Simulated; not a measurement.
ZrNb: single-point calculation (part 2 of 2)

Continued. System: ZrNb (Cmmm, 2 atoms in the cell). Method: DFT, PBE, PAW with the program's default frozen-core files, scalar-relativistic, spin-polarised; cutoff 420 eV, 12×12×7 k-mesh, Fermi–Dirac smearing of 0.1 eV, collinear spins. The structure derives from a Materials Project entry. It belongs to a series of runs on one base structure; here: free moments from the typed start, PAW files.

File populations.tsv
```
# site	symbol	l	j	q_up	q_dn
# orbitals = lowdin
# n_electrons = 25.000000
# spilling = 0.003974
0	Zr	0_4S	-	0.963977	0.963977
0	Zr	0_5S	-	0.354158	0.354157
0	Zr	1_4P	-	2.980850	2.980850
0	Zr	2_4D	-	1.623476	1.623471
1	Nb	0_4S	-	0.960807	0.960807
1	Nb	0_5S	-	0.391430	0.391429
1	Nb	1_4P	-	2.987144	2.987144
1	Nb	2_4D	-	2.188490	2.188486
```

File rho_z.tsv
```
# z_ang	rho[e/angstrom^3]	rho_spin[e/angstrom^3]
# format = dft-planar-average/11
# lattice	1.720188000	-2.439556000	0.000000000
# lattice	1.720188000	2.439556000	0.000000000
# lattice	0.000000000	0.000000000	4.869488000
# sites	2
# site	40	1.720188000	0.000000000	2.434744000
# site	41	0.000000000	0.000000000	0.000000000
0.000000	1.183850e0	8.744442e-7
0.135264	1.153224e0	7.684403e-7
0.270527	1.053140e0	5.299509e-7
0.405791	8.814941e-1	3.176277e-7
0.541054	6.714721e-1	2.250565e-7
0.676318	4.782831e-1	2.355001e-7
0.811581	3.400724e-1	2.877009e-7
0.946845	2.606750e-1	3.472114e-7
1.082108	2.230143e-1	4.098167e-7
1.217372	2.104651e-1	4.689288e-7
1.352636	2.176143e-1	5.149381e-7
1.487899	2.509801e-1	5.450264e-7
1.623163	3.262226e-1	5.666912e-7
1.758426	4.555601e-1	5.950836e-7
1.893690	6.289361e-1	6.345429e-7
2.028953	8.063701e-1	6.683519e-7
2.164217	9.394792e-1	6.743655e-7
2.299480	1.008268e0	6.555833e-7
2.434744	1.026887e0	6.429376e-7
2.570008	1.008268e0	6.555833e-7
2.705271	9.394792e-1	6.743655e-7
2.840535	8.063701e-1	6.683519e-7
2.975798	6.289361e-1	6.345429e-7
3.111062	4.555601e-1	5.950836e-7
3.246325	3.262226e-1	5.666912e-7
3.381589	2.509801e-1	5.450264e-7
3.516852	2.176143e-1	5.149381e-7
3.652116	2.104651e-1	4.689288e-7
3.787380	2.230143e-1	4.098167e-7
3.922643	2.606750e-1	3.472114e-7
4.057907	3.400724e-1	2.877009e-7
4.193170	4.782831e-1	2.355001e-7
4.328434	6.714721e-1	2.250565e-7
4.463697	8.814941e-1	3.176277e-7
4.598961	1.053140e0	5.299509e-7
4.734224	1.153224e0	7.684403e-7
```

File v_z.tsv
```
# z_ang	v_es[eV]	v_tot_up[eV]	v_tot_dn[eV]
# format = dft-planar-average/11
# xc	pbe
# density_cutoff_ev	1680
# datasets	Zr=:simpson_from_first_knot:soft	Nb=:simpson_from_first_knot:soft
# lattice	1.720188000	-2.439556000	0.000000000
# lattice	1.720188000	2.439556000	0.000000000
# lattice	0.000000000	0.000000000	4.869488000
# sites	2
# site	40	1.720188000	0.000000000	2.434744000
# site	41	0.000000000	0.000000000	0.000000000
0.000000	-4.003083e0	-1.811998e1	-1.811996e1
0.135264	-3.321721e0	-1.731876e1	-1.731875e1
0.270527	-1.378934e0	-1.500697e1	-1.500696e1
0.405791	1.546497e0	-1.147484e1	-1.147484e1
0.541054	5.030457e0	-7.205855e0	-7.205852e0
0.676318	8.546739e0	-2.842975e0	-2.842973e0
0.811581	1.155034e1	9.276788e-1	9.276808e-1
0.946845	1.365146e1	3.594499e0	3.594503e0
1.082108	1.475103e1	5.003139e0	5.003146e0
1.217372	1.500450e1	5.379681e0	5.379692e0
1.352636	1.454444e1	4.887328e0	4.887343e0
1.487899	1.335878e1	3.425809e0	3.425826e0
1.623163	1.133623e1	8.551980e-1	8.552139e-1
1.758426	8.438064e0	-2.787055e0	-2.787040e0
1.893690	5.030400e0	-7.007750e0	-7.007737e0
2.028953	1.687397e0	-1.109267e1	-1.109266e1
2.164217	-1.074726e0	-1.441891e1	-1.441890e1
2.299480	-2.888166e0	-1.656721e1	-1.656720e1
2.434744	-3.520937e0	-1.730742e1	-1.730742e1
2.570008	-2.888166e0	-1.656721e1	-1.656720e1
2.705271	-1.074726e0	-1.441891e1	-1.441890e1
2.840535	1.687397e0	-1.109267e1	-1.109266e1
2.975798	5.030400e0	-7.007750e0	-7.007737e0
3.111062	8.438064e0	-2.787055e0	-2.787040e0
3.246325	1.133623e1	8.551980e-1	8.552139e-1
3.381589	1.335878e1	3.425809e0	3.425826e0
3.516852	1.454444e1	4.887328e0	4.887343e0
3.652116	1.500450e1	5.379681e0	5.379692e0
3.787380	1.475103e1	5.003139e0	5.003146e0
3.922643	1.365146e1	3.594499e0	3.594503e0
4.057907	1.155034e1	9.276788e-1	9.276808e-1
4.193170	8.546739e0	-2.842975e0	-2.842973e0
4.328434	5.030457e0	-7.205855e0	-7.205852e0
4.463697	1.546497e0	-1.147484e1	-1.147484e1
4.598961	-1.378934e0	-1.500697e1	-1.500696e1
4.734224	-3.321721e0	-1.731876e1	-1.731875e1
```

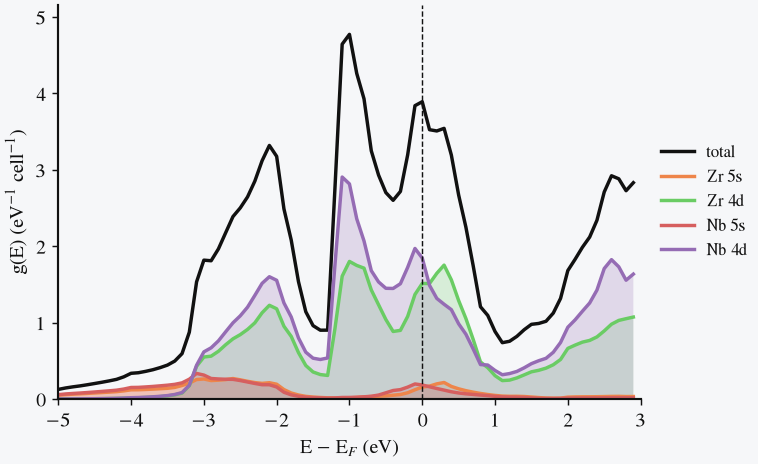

Density of states (projected on Löwdin-orthogonalised atomic shells), with energies from the Fermi level. There are states at the Fermi level: a metal at this level of theory.

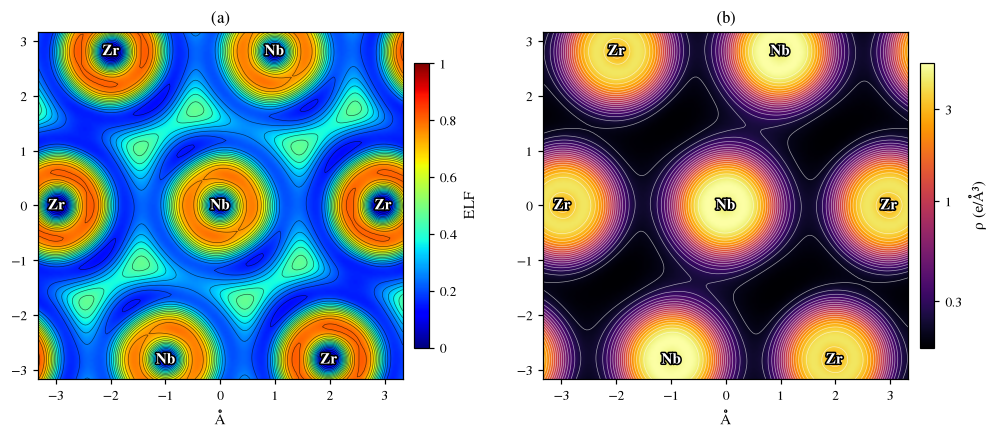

(a) ELF; (b) valence electron density on the (111) plane of the conventional cell. The section cuts through Zr and Nb sites. Zr–Nb (2.98 Å): ρ at the midpoint is about 0.23 e/Å³; the ELF is about 0.20 at the midpoint; no shared electron pair. Zr–Zr (2.99 Å): ρ at the midpoint is about 0.2 e/Å³; the ELF is about 0.15 at the midpoint; no shared electron pair. Nb–Nb (2.99 Å): the density is about 0.25 e/Å³ at the midpoint; the ELF is about 0.25 at the midpoint (no shared electron pair). Away from the nuclei the density in this plane falls to 0.17 e/Å³ at its lowest. The strong features right at Zr and Nb lie inside the PAW spheres (semicore, d or f shells) and say nothing about bonding. The fields are those of the smooth PAW valence density.

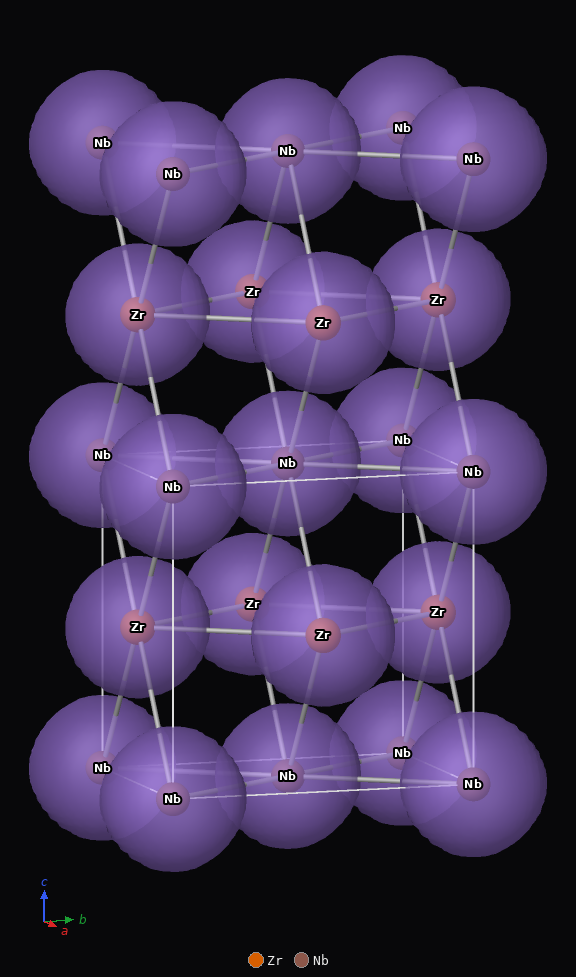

Isosurface of the valence electron density at 0.4 e/Å³ (purple), seen slightly off an axis. Sticks mark near contacts. The outline is the cell set on symmetry axes. At this value the density breaks into separate islands; it holds about 75 % of the electrons treated as valence (semicore included). It is pinched off along the Zr–Nb (2.98 Å), Zr–Zr (2.99 Å) and Nb–Nb (2.99 Å) contacts. On the grid the lowest density along these lines, outside the cores, is 0.23 e/Å³ (Zr–Nb, 2.98 Å), 0.2 e/Å³ (Zr–Zr, 2.99 Å) and 0.25 e/Å³ (Nb–Nb, 2.99 Å).

The run was set up as follows.

The input
```yaml
crystal:
  lattice:
    - [1.720188, -2.439556, 0.0]
    - [1.720188, 2.439556, 0.0]
    - [0.0, 0.0, 4.869488]
  atoms:
    - { symbol: Zr, position: [0.5, 0.5, 0.5], spin: 1.0 }
    - { symbol: Nb, position: [0.0, 0.0, 0.0], spin: 1.0 }
magnetization:
  spin_polarized: true
kpoints:
  mp_grid: { grid: [12, 12, 7] }
scf:
  occupations: { method: fermi_dirac, width: 0.1 }
  lower_state_search: "off"
hamiltonian:
  xc: pbe
  pseudopotentials: { kind: paw }
output:
  forces: true
  stress: true
  eigenvalues: true
  populations: true
  dos: { projected: true, de: 0.1, e_range: [-8, 5] }
  write_density: true
  write_potential: true
  elf: true
  volumetric_format: npy
```

Launch command:
```bash
dft run input.yaml --threads 1 --pin off --max-ram 3072MiB --backend cpu --events-out ev --progress --plain --runs-dir out
```

Results in brief

- outcome: converged
- space group (tolerance 0.01 Å): Cmmm (65)
- electrons treated: 25
- free energy: −8735.9349 eV
- Fermi energy: 15.643 eV
- net moment of the cell: 0.00 μB
- integrated absolute moment: 0.00 μB
- pressure: −1.11 GPa
- electronic character: metal
- largest force (length of the vector): under 0.001 eV/Å
- hardware: 1 thread of Arm Neoverse V2, 24 GiB of memory available, shared host
- wall time: 31 s
- peak memory: 0.46 GiB

Remarks

The program warns: starting moments were lost or changed.
